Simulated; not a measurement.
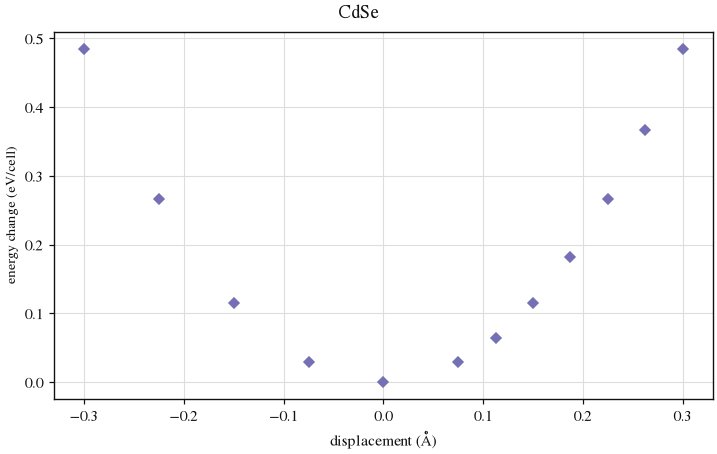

The picture above shows the energy change against displacement for CdSe, space group P6_3mc (No. 186).

Starting cell:
```
CELL_PARAMETERS angstrom
4.29850 0.00000 0.00000
-2.14925 3.72261 0.00000
0.00000 0.00000 7.01520
ATOMIC_POSITIONS crystal
Cd 0.66667 0.33333 0.00000
Cd 0.33333 0.66667 0.50000
Se 0.66667 0.33333 0.37500
Se 0.33333 0.66667 0.87500
```

Computed with an electronic-structure code: all atoms of one element of a crystal moved along a line, all else fixed, by plane-wave density functional theory with PAW datasets, free energies less that of the undisturbed cell; scalar-relativistic. Level: r2SCAN, no spin polarisation.

| setting | value |
| --- | --- |
| wave cutoff | 500 eV |
| k mesh | 6×6×4 |
| occupations | Gaussian |
| smearing width | 0.05 eV |
| k shift | (0, 0, 0) (mesh steps) |
| start | as given |
| moved element | Se |
| direction | (0.7071, −0.7071, 0) (Cartesian unit vector) |

The points at displacement −0.225, −0.075, 0.15 and 0.3 follow from computed ones by symmetry.

> Is the starting structure at a minimum along this coordinate?

Yes: the energy rises on both sides of the starting structure, which is therefore a minimum along this path.

> What does the calculation give for the harmonic force constant k (E = k x²/2 near the start)?

10.1 eV/Å².

Keep in mind: reference crystal is not relaxed.

Timing: 8 of the runs behind this (r2SCAN single point; inputs of 4 atoms) took 23 to 96 s of wall time each (median 85 s), on one thread of Arm Neoverse V2 or Intel Xeon Platinum 8259CL (Skylake/Cascade Lake). Launch command: `dft run input.yaml --threads 1 --pin off --max-ram 2560MiB --backend cpu --events-out ev --progress --plain --runs-dir out`. The hosts were shared with other jobs. The program was a development build.
